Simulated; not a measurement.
## Electronic structure of SiI3 in real space

Input file:

```
crystal:
  lattice:
    - [3.5718002004, 2.0621798072, 7.40433]
    - [-3.5718002004, 2.0621798072, 7.40433]
    - [0.0, -4.1243596144, 7.40433]
  atoms:
    - { symbol: Si, position: [0.94748, 0.94748, 0.94748] }
    - { symbol: Si, position: [0.05252, 0.05252, 0.05252] }
    - { symbol: I, position: [0.24044, 0.90829, 0.59393] }
    - { symbol: I, position: [0.90829, 0.59393, 0.24044] }
    - { symbol: I, position: [0.59393, 0.24044, 0.90829] }
    - { symbol: I, position: [0.75956, 0.09171, 0.40607] }
    - { symbol: I, position: [0.09171, 0.40607, 0.75956] }
    - { symbol: I, position: [0.40607, 0.75956, 0.09171] }
basis:
  ecutwfc: 420
kpoints:
  mp_grid: { grid: [6, 6, 6] }
hamiltonian:
  xc: pbe
scf:
  occupations: { method: gaussian, width: 0.02 }
output:
  forces: true
  stress: true
  eigenvalues: true
  populations: true
  write_density: true
  write_potential: true
  elf: true
  volumetric_format: npy
```

Command:

```sh
dft run input.yaml --threads 1 --pin off --max-ram 2560MiB --backend cpu --events-out ev --progress --plain --runs-dir out
```

Below, planes, directions and counts refer to the conventional cell (a = 7.14 Å, b = 7.14 Å, c = 22.21 Å, α = 90.00°, β = 90.00°, γ = 120.00°).

Space group R-3; not relaxed (largest force 0.4 eV/Å).

Method: DFT PBE, scalar-relativistic, plane waves, PAW.

Core electrons are frozen (PAW), and the valence fields are smoothed inside the atomic spheres.

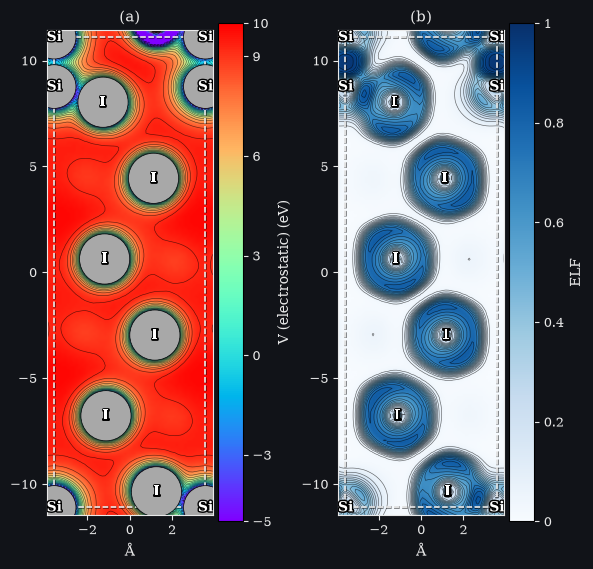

Figure 1. (a) electrostatic potential energy of an electron; (b) electron localisation function on the (010) plane of the conventional cell. Grey discs cover the atomic cores in the potential map.

Question: Interpret the plot.

Answer: The plane passes through Si and I nuclei.
Si–Si (2.33 Å): the ELF peaks at about 1 between the atoms (a covalent bond).
Si–I (2.42 Å): the ELF peaks at about 0.85 between the atoms; a shared electron pair.
The ELF also peaks beside I, away from the bonds: lone-pair regions.
Outside the cores the potential energy rises away from the atoms and is highest about 2.9 Å from the nearest atoms; its zero is arbitrary.

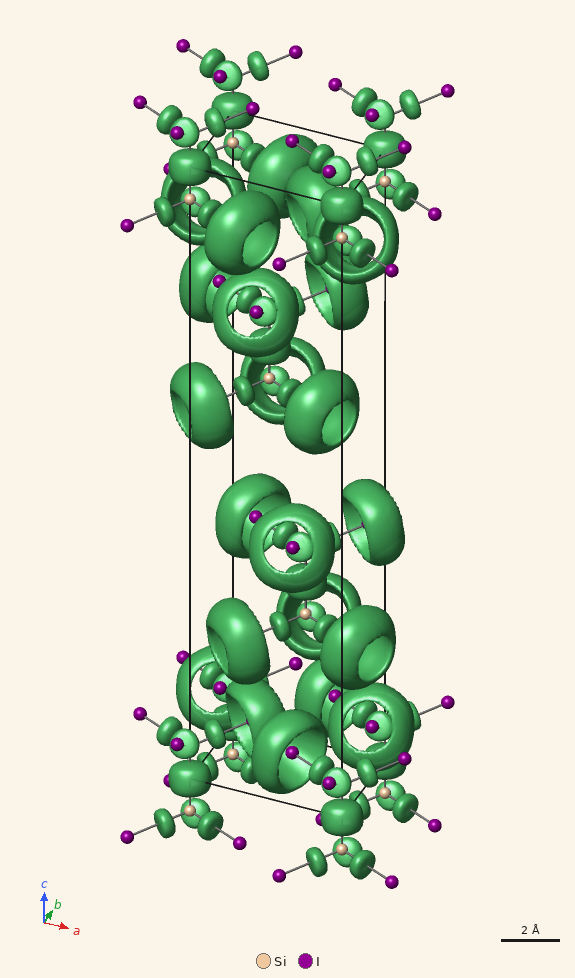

Figure 2. Isosurface of the ELF at 0.75 (green), seen at an oblique angle. Only the valence region is drawn (cores and ρ < 0.01 e/Å³ removed). Sticks mark near contacts.

Question: What do the ELF domains correspond to?

Answer: At this value the surface marks out 18 regions between bonded I–Si atoms (shared pairs), three regions between bonded Si–Si atoms (shared pairs) and 18 rings or bowls of non-bonding electrons around I, counted in one cell of 24 atoms. Any copies at cell faces, edges or corners count once.

Question: Does the calculation make it a metal, or give it a gap?

Answer: It is gapped, with a Kohn–Sham gap of 2.9 eV at the computed k-points, an upper bound to the gap of this method.

The PBE single point behind this (8 atoms in its input) took 68 s of wall time on one thread (processor not recorded). The program was a development build.
